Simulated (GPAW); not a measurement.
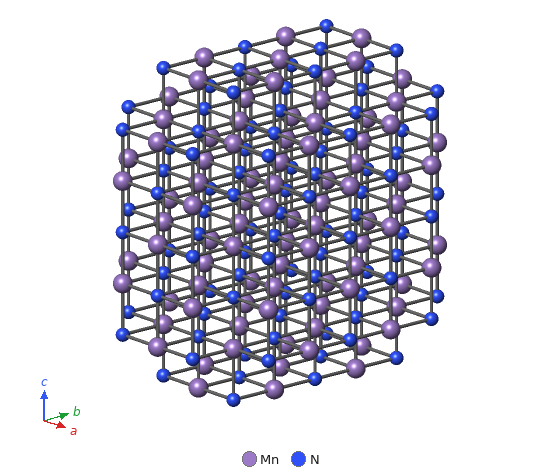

The compound is MnN (space group Fm-3m, No. 225), taken as a cell listed in the Materials Project, as set up for an electronic-structure calculation.

Bonds are taken as Mn–N below 2.3 Å. Atoms with one bond or none are removed and atoms with two bonds are replaced by edges, until no such atom is left.

> What kind of net remains, and which atoms are its nodes?

A uninodal 6-connected, three-periodic net: Mn and N are 6-connected nodes.

> Does the net have a name?

It is the pcu net, known from NaCl, ReO3 and the B-X framework of perovskite.

> Is the net interpenetrated?

It is a single net, without interpenetration.

> Give the first six terms of the coordination sequence (nodes one, two, three … edges away).

Mn and N: 6, 18, 38, 66, 102, 146.

The simplified net, drawn on the atoms' positions. Nodes are coloured by element. Edges to nodes outside the piece are drawn as stubs.

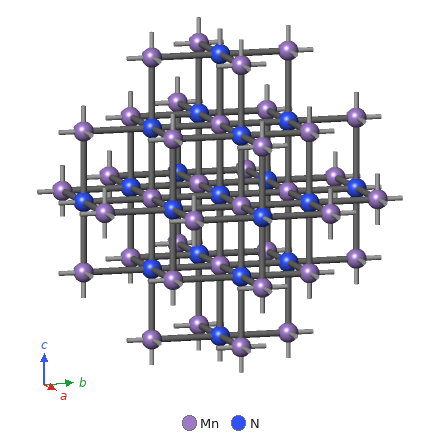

Cost: the PBE single point behind this (2 atoms in its input) took 56 s of wall time on one thread of Intel Xeon Platinum 8259CL (Skylake/Cascade Lake). The host was shared with other jobs.
